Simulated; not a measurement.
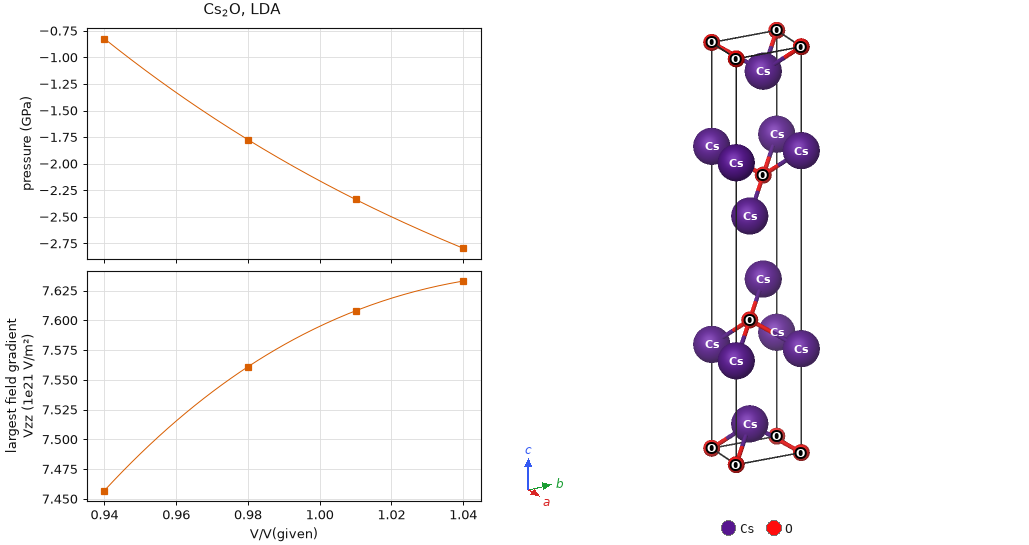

The picture above shows the pressure and largest field gradient Vzz against V/V(given) for Cs₂O, space group R-3m (No. 166). The conventional cell is drawn beside the plot.

Cell as given: a = 6.790 Å, b = 6.790 Å, c = 6.790 Å, α = 36.53°, β = 36.53°, γ = 36.53°; 3 atoms.

Calculation: periodic Kohn-Sham DFT of a crystal at fixed atoms, scaled to the stated factor times the given cell; pressure positive in compression. Level: LDA.

- method: frozen-core PAW
- relativity: scalar
- k mesh: 8×8×8
- occupations: Fermi–Dirac
- smearing width: 0.03 eV
- wave cutoff: 420 eV
- PAW set: soft_2

V(given) is 33.10 Å³/atom.

### Read off the course of the pressure.

It falls from −0.825 GPa at V/V(given) 0.94 to −2.795 GPa at 1.04.

### How does the largest field gradient Vzz vary with V/V(given)?

It rises from 7.457 1e21 V/m² at V/V(given) 0.94 to 7.633 1e21 V/m² at 1.04.

Limits of the calculation: PAW files made with PBE; field gradient without spin-orbit coupling on heavy atoms; no spin-orbit coupling on heavy atoms; the volumes run don't bracket the minimum of the energy, so any equilibrium value is extrapolated; the atomic fractions, and in a volume scan the shape, are frozen while scaling, which makes layered, chain and framework solids too stiff.

The computed values:

| V/V(given) | pressure (GPa) | largest field gradient Vzz (1e21 V/m²) |
| --- | --- | --- |
| 0.94 | −0.825 | 7.457 |
| 0.98 | −1.774 | 7.561 |
| 1.01 | −2.336 | 7.608 |
| 1.04 | −2.795 | 7.633 |

Time and hardware: 4 timed runs behind this (inputs of 3 atoms) took 17 to 19 s of wall time each, on one thread of Intel Xeon at 2.5 GHz (Skylake/Cascade Lake). Launch command: `dft run input.yaml --threads 1 --pin off --max-ram 4096MiB --backend cpu --events-out ev --progress --plain --runs-dir out`. The hosts were shared, so the times are rough. The program was a development build.
